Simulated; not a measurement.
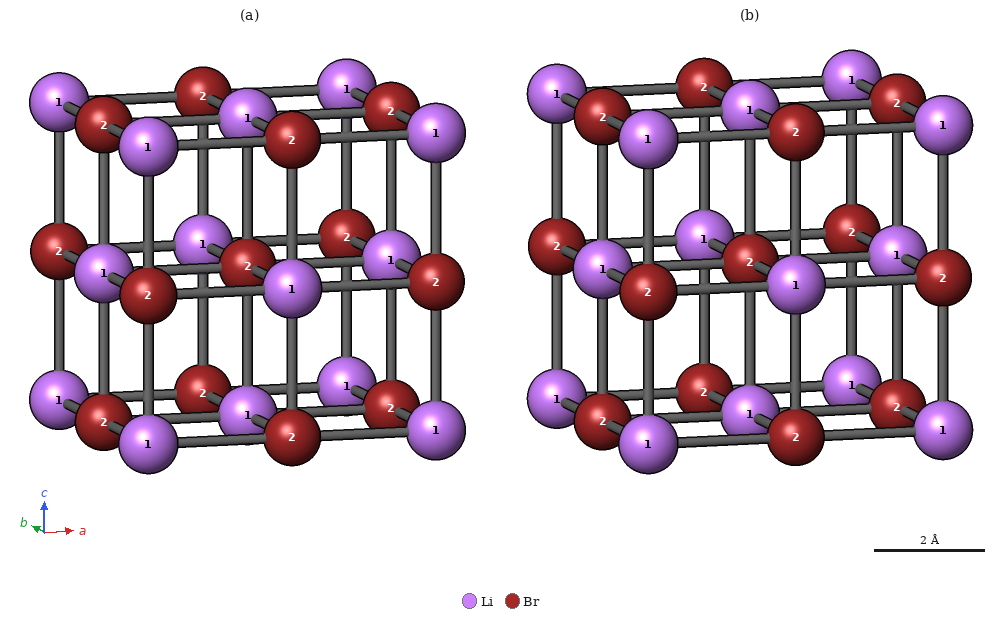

Left: a symmetric starting cell of LiBr. Right: the same structure after one change, at the same scale. Style: ball-and-stick. Shown: the conventional cell (4 times the calculation's cell), slightly off an axis. Lengths and directions refer to the drawn axes.

All numbers below come from DFT PBE, scalar-relativistic, plane waves, PAW. Settings: plane-wave cutoff 420 eV; k-point mesh 8 × 8 × 8; occupations gaussian; smearing width 0.02 eV; no spin polarisation.

> What was changed?

All lengths are scaled by +2.5 % (volume +7.7 %), the atoms keeping their fractional coordinates. No relaxation follows. The starting cell wasn't computed here and needn't be at equilibrium, so the pressure needn't be due to the change alone.

> And its effect?

The pressure is −1.4 GPa (not all of it need come from the change, since the unchanged cell can be under pressure at this level too). All forces vanish by symmetry. Near-neighbour distances before and after: Br–Li 2.744 → 2.813 Å. The space group stays Fm-3m (No. 225).

Run time: the PBE single point behind this (2 atoms in its input) took 1.1 s of wall time on one thread (processor not recorded). The program was a development build.
